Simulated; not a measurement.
A series of calculations on P

**1. A change**

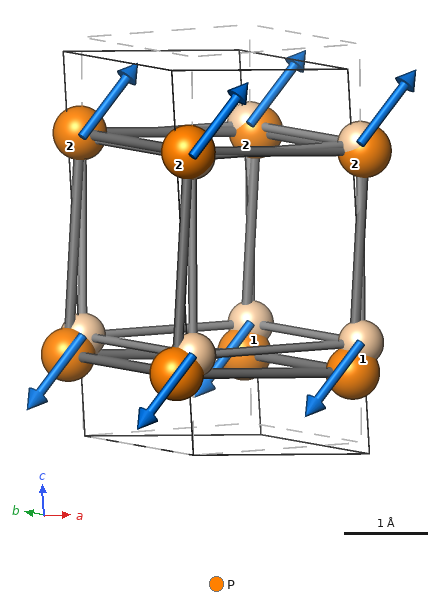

A symmetric starting cell of P, drawn pale, and a changed version of it, drawn solid. The blue arrows show how the atoms are displaced (without the part that the change of the cell carries along), magnified 5 times. Besides, the cell is strained by +8.1 % along [3 0 −1], −1.6 % along b, −6.3 % along [1 0 1] (volume −0.4 %). A ball-and-stick model of the cell of the calculation, seen from a free direction.

Level of theory: DFT PBEsol, scalar-relativistic, plane waves, PAW. (plane-wave cutoff 420 eV; k-point mesh 18 × 18 × 10; occupations gaussian; smearing width 0.1 eV; no spin polarisation)

Q: How are the atoms displaced, and what does the calculation give?

A: Atoms are displaced by 0.24 Å relative to the cell: P1 0.24 Å along [−2 0 −1]. No relaxation follows. The starting cell wasn't computed here and needn't be at equilibrium, so the pressure needn't be due to the change alone. Among the bonded contacts that change: P–P 2.425 → 2.070 to 2.694 Å, P–P 2.439 → 2.400 Å. The space group stays P2/m (No. 10). The pressure is 11.1 GPa (not all of it need come from the change, since the unchanged cell can be under pressure at this level too). The principal stresses (compression positive) are 28.9 GPa along [1 0 3], 6.3 GPa along b, −1.9 GPa along a. The largest forces, 2.7 eV/Å, act on P1 and P2; on P1 it points along [1 0 3]. The forces mostly point back along the displacements (cosine −0.76).

**2. A change**

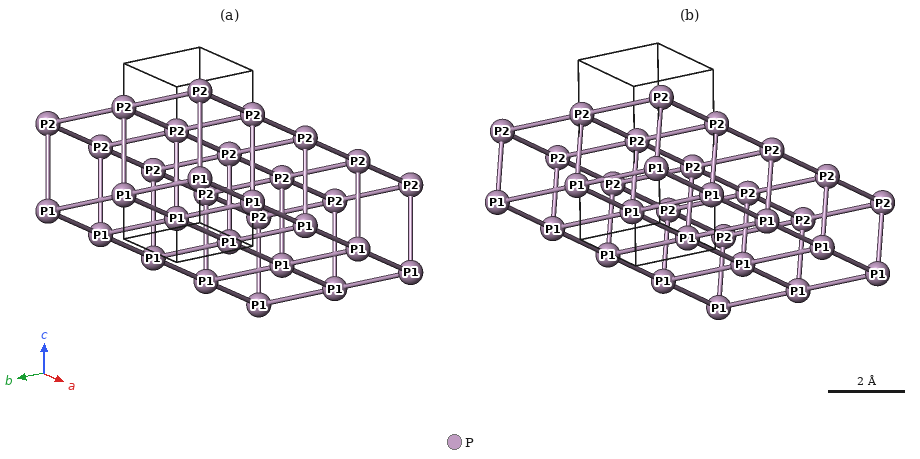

Left: a symmetric starting cell of P. Right: the same structure after one change, at the same scale. A ball-and-stick model of the cell of the calculation, repeated 4 × 2 × 1 with one cell outlined, seen from a free direction.

All numbers below come from DFT PBEsol, scalar-relativistic, plane waves, PAW. Settings: plane-wave cutoff 420 eV; k-point mesh 18 × 18 × 10; occupations gaussian; smearing width 0.1 eV; no spin polarisation.

What distinguishes the right structure from the left one?

Answer. The cell is strained by +5.9 % roughly along [3 0 −1], +4.6 % along b, +0.8 % along [1 0 1] (volume +11.7 %) and atoms are displaced by 0.26 Å relative to the cell: P1 0.26 Å along [−1 0 1]. No relaxation follows. The starting cell wasn't computed here and needn't be at equilibrium, so the pressure needn't be due to the change alone.

How do the computed properties respond?

Answer. The pressure is 4.0 GPa (not all of it need come from the change, since the unchanged cell can be under pressure at this level too). The principal stresses (compression positive) are 25.3 GPa along c, −6.1 GPa along a, −7.1 GPa along b. The largest forces, 2.8 eV/Å, act on P1 and P2; on P1 it points along −c. The forces mostly point back along the displacements (cosine −0.84). Near-neighbour distances before and after: P–P 2.425 → 2.037 to 2.934 Å, P–P 2.439 → 2.551 Å. The space group stays P2/m (No. 10).

**3. Distortion**

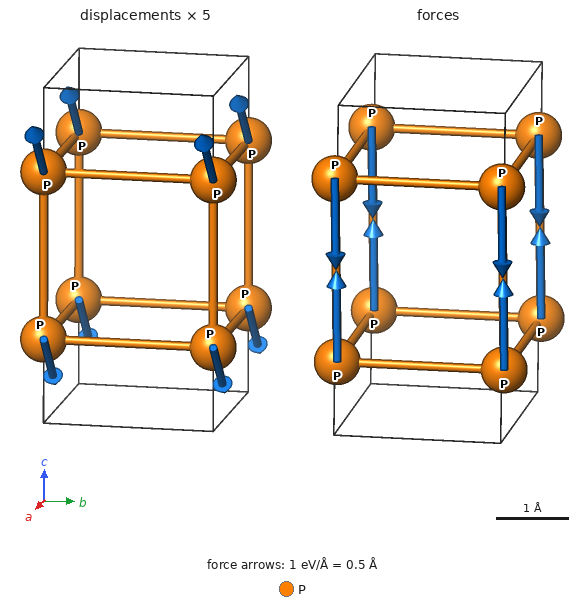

Left: a symmetric starting cell of P, with blue arrows for the displacements applied to it (without the part that the change of the cell carries along). Right: the displaced structure with the computed forces. Besides, the cell is strained by +8.1 % along [3 0 −1], −1.6 % along b, −6.3 % along [1 0 1] (volume −0.4 %). Style: ball-and-stick. Shown: the cell of the calculation, slightly off an axis.

The calculation used DFT PBEsol, scalar-relativistic, plane waves, PAW. Set-up: plane-wave cutoff 420 eV; k-point mesh 18 × 18 × 10; occupations gaussian; smearing width 0.1 eV; no spin polarisation.

> Where do the forces point?

Atoms are displaced by 0.24 Å relative to the cell. No relaxation follows. The starting cell wasn't computed here and needn't be at equilibrium, so the pressure needn't be due to the change alone. The pressure is 11.1 GPa (not all of it need come from the change, since the unchanged cell can be under pressure at this level too). The principal stresses (compression positive) are 28.9 GPa along [1 0 3], 6.3 GPa along b, −1.9 GPa along a. The largest forces, 2.7 eV/Å, act on 2 P atoms of the calculation's cell. The forces mostly point back along the displacements (cosine −0.76). Some distances before and after: P–P 2.425 → 2.070 to 2.694 Å, P–P 2.439 → 2.400 Å. The space group stays P2/m (No. 10).

**4. Distortion**

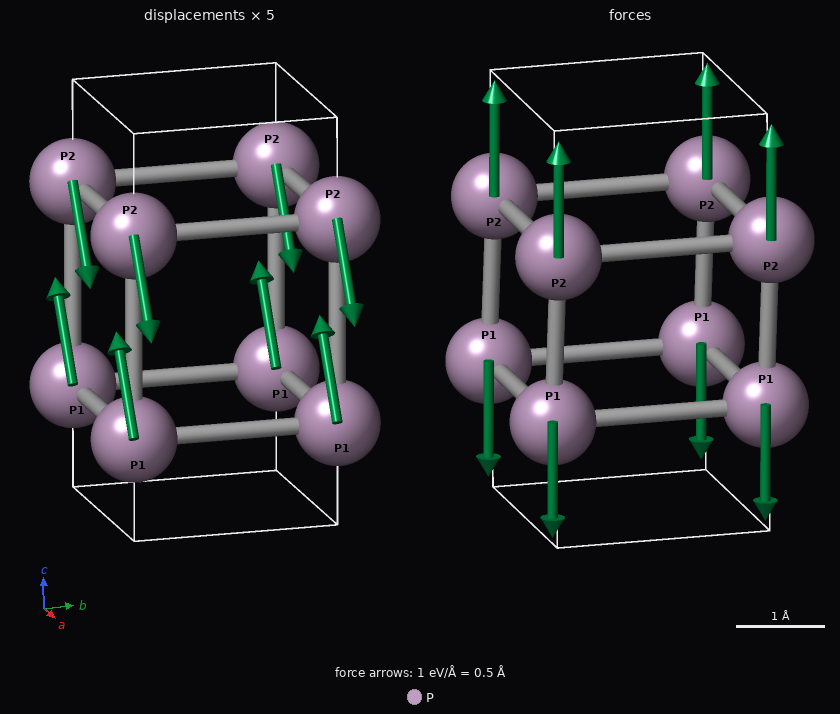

Left: a symmetric starting cell of P, with green arrows for the displacements applied to it (without the part that the change of the cell carries along). Right: the displaced structure with the computed forces. Besides, the cell is strained by +5.9 % roughly along [3 0 −1], +4.6 % along b, +0.8 % along [1 0 1] (volume +11.7 %). The picture is a ball-and-stick view of the cell of the calculation, seen slightly off an axis.

The calculation used an electronic-structure code, DFT PBEsol, scalar-relativistic, plane waves, PAW. Settings: plane-wave cutoff 420 eV; k-point mesh 18 × 18 × 10; occupations gaussian; smearing width 0.1 eV; no spin polarisation.

**How do the forces relate to the distortion?**

Atoms are displaced by 0.26 Å relative to the cell: P1 0.26 Å along [−1 0 1]. No relaxation follows. The starting cell wasn't computed here and needn't be at equilibrium, so the pressure needn't be due to the change alone. The pressure is 4.0 GPa (not all of it need come from the change, since the unchanged cell can be under pressure at this level too). The principal stresses (compression positive) are 25.3 GPa along c, −6.1 GPa along a, −7.1 GPa along b. The largest forces, 2.8 eV/Å, act on P1 and P2; on P1 it points along −c. The forces mostly point back along the displacements (cosine −0.84). Near-neighbour distances before and after: P–P 2.425 → 2.037 to 2.934 Å, P–P 2.439 → 2.551 Å. The space group stays P2/m (No. 10).

Time and hardware: of two timed runs behind this (PBEsol single point; inputs of 2 atoms), the shorter took 21 s of wall time and the longer 24 s, on one thread (processor not recorded). Launch command: `dft run input.yaml --threads 1 --pin off --max-ram 1331MiB --backend cpu --events-out ev --progress --plain --runs-dir out`. The program was a development build.
